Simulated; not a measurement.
```cif
data_structure
_symmetry_space_group_name_H-M 'P 1'
_symmetry_Int_Tables_number 1
_cell_length_a 3.0562
_cell_length_b 5.0162
_cell_length_c 5.2935
_cell_angle_alpha 90.000
_cell_angle_beta 90.000
_cell_angle_gamma 90.000
_cell_volume 81.15
loop_
_atom_site_label
_atom_site_type_symbol
_atom_site_fract_x
_atom_site_fract_y
_atom_site_fract_z
_atom_site_occupancy
Si1 Si 0.49784 0.99540 0.16667 1
Si2 Si 0.02464 0.99540 0.66667 1
Si3 Si 0.97536 0.49540 0.33333 1
Si4 Si 0.50216 0.49540 0.83333 1
C1 C 0.47761 0.61960 0.16667 1
C2 C 0.00181 0.61960 0.66667 1
C3 C 0.99819 0.11960 0.33333 1
C4 C 0.52239 0.11960 0.83333 1
```

Space group P2₁; a point of a scan over the structure, not its minimum; not relaxed (largest force 0.5 eV/Å); PAW files of the earlier set (soft_1).

Computed with DFT LDA, scalar-relativistic, plane waves, PAW.

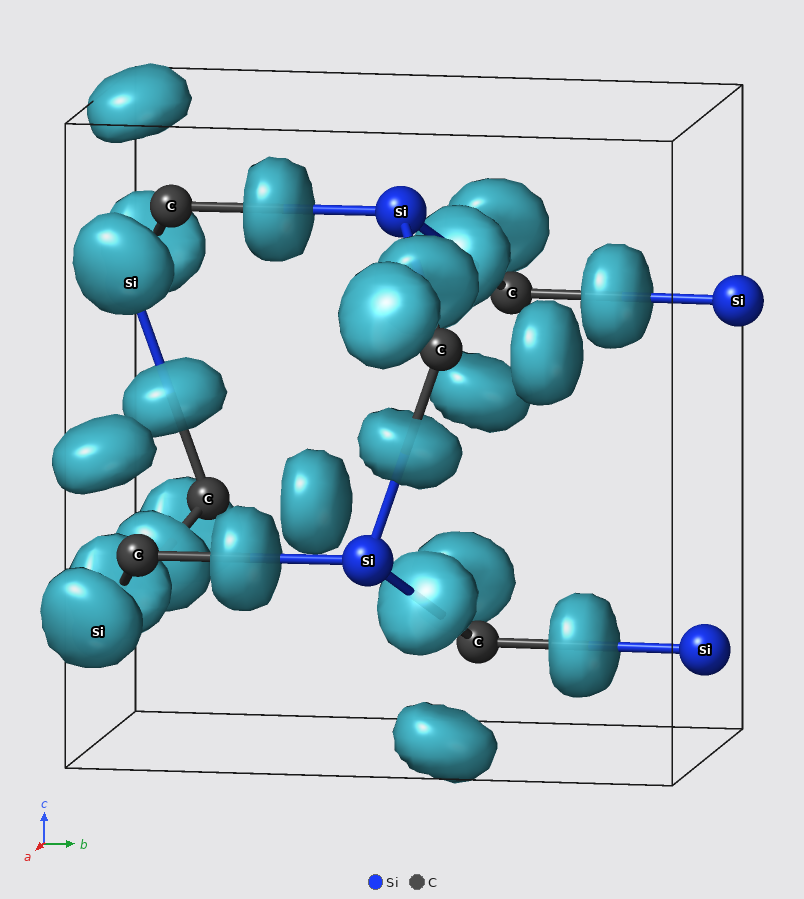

SiC. Isosurface of the electron localisation function at 0.85 (cyan), seen slightly off an axis. Core shells and regions of very low density are left out. Sticks mark near contacts.

In a PAW calculation such maps are meaningful between the atoms, not at the nuclei.

Describe the localisation domains.

The ELF exceeds this value in 16 regions between bonded C–Si atoms (shared pairs), counted in one cell of 8 atoms. Any copies at cell faces, edges or corners count once. Along the contacts the grid gives the following. Si–C (1.87 Å): the ELF peaks at about 0.95 between the atoms; a covalent bond.

Does the calculation make it a metal, or give it a gap?

It is gapped, with a Kohn–Sham gap of 2.1 eV at the computed k-points, an upper bound to the gap of this method.

The LDA single point behind this (8 atoms in its input) took 27 s of wall time on 2 threads of Arm Neoverse V1, with a peak memory of 0.51 GiB. Launch command: `dft run input.yaml --threads 2 --pin off --max-ram 4096MiB --backend cpu --events-out ev --progress --plain --runs-dir out`. The host was shared with other jobs. The program was a development build.
